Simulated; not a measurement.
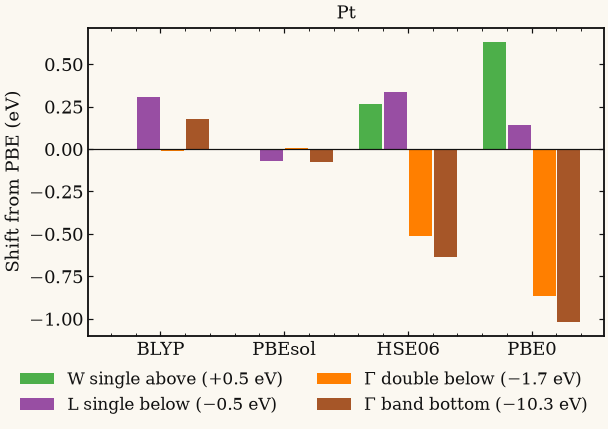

Levels near the Fermi level of fcc Pt, space group Fm-3m (No. 225), 1 atom in the primitive cell (cubic a = 3.922 Å), a metal, by five methods on one cell, as shifts from PBE. Each level is counted from the Fermi level of its run and named by k point, degeneracy (spin aside) and side; the legend gives its PBE energy; the band bottom is the lowest valence level above the core-like shells. The cell is at 10 GPa in PBE.

### Which method departs most from PBE, and how?

PBE0: it moves W single above by +0.63 eV, L single below by +0.14 eV, Γ double below by −0.87 eV and Γ band bottom by −1.02 eV.

### How does the occupied bandwidth compare?

The Fermi level lies 10.08 eV (BLYP), 10.26 eV (PBE), 10.33 eV (PBEsol), 10.89 eV (HSE06) and 11.28 eV (PBE0) above the band bottom.

| method | W single above (eV) | L single below (eV) | Γ double below (eV) | Γ band bottom (eV) |
| --- | --- | --- | --- | --- |
| BLYP | 0.48 | −0.21 | −1.67 | −10.08 |
| PBE | 0.48 | −0.52 | −1.66 | −10.26 |
| PBEsol | 0.48 | −0.59 | −1.65 | −10.33 |
| HSE06 | 0.75 | −0.18 | −2.17 | −10.89 |
| PBE0 | 1.12 | −0.37 | −2.52 | −11.28 |

Settings. BLYP: BLYP with D3(BJ)-ATM dispersion, built-in PAW, 12×12×12 k mesh, 420 eV cutoff, Methfessel-Paxton smearing of 0.05 eV. PBE: built-in PAW, 12×12×12 k mesh, 420 eV cutoff, Fermi-Dirac smearing of 0.05 eV. PBEsol: built-in PAW, 12×12×12 k mesh, 420 eV cutoff, Fermi-Dirac smearing of 0.05 eV. HSE06: built-in PAW, 8×8×8 k mesh, 420 eV cutoff, Fermi-Dirac smearing of 0.05 eV. PBE0: built-in PAW, 8×8×8 k mesh, 420 eV cutoff, Fermi-Dirac smearing of 0.05 eV. No run carries moments or holds spin-orbit coupling.

Spin-orbit coupling is left out, which matters for Pt. BLYP, PBEsol, HSE06 and PBE0: the PAW data sets were made with another functional. HSE06 and PBE0: the k mesh is thin for exact exchange. PBE0: unscreened exact exchange wrongly thins out the states at the Fermi level of a metal. The meshes or smearings differ, which moves the Fermi levels.

Time and hardware: 5 timed runs behind this needed 0.6 to 34 s of wall time each (median 2.6 s), on 1 to 2 threads of various AMD EPYC, Arm Neoverse and Intel Xeon processors, plus one NVIDIA H100 GPU for 2 of the runs. For example: PBE single point, 0.6 s on 2 threads; PBEsol single point, 2.6 s on one thread; PBE0 single point, 28 s on one NVIDIA H100 GPU, with 2 threads; HSE06 single point, 34 s on one NVIDIA H100 GPU, with 2 threads. The times give a sense of scale, and aren't a controlled comparison. The hosts were shared, and the program was a development build.
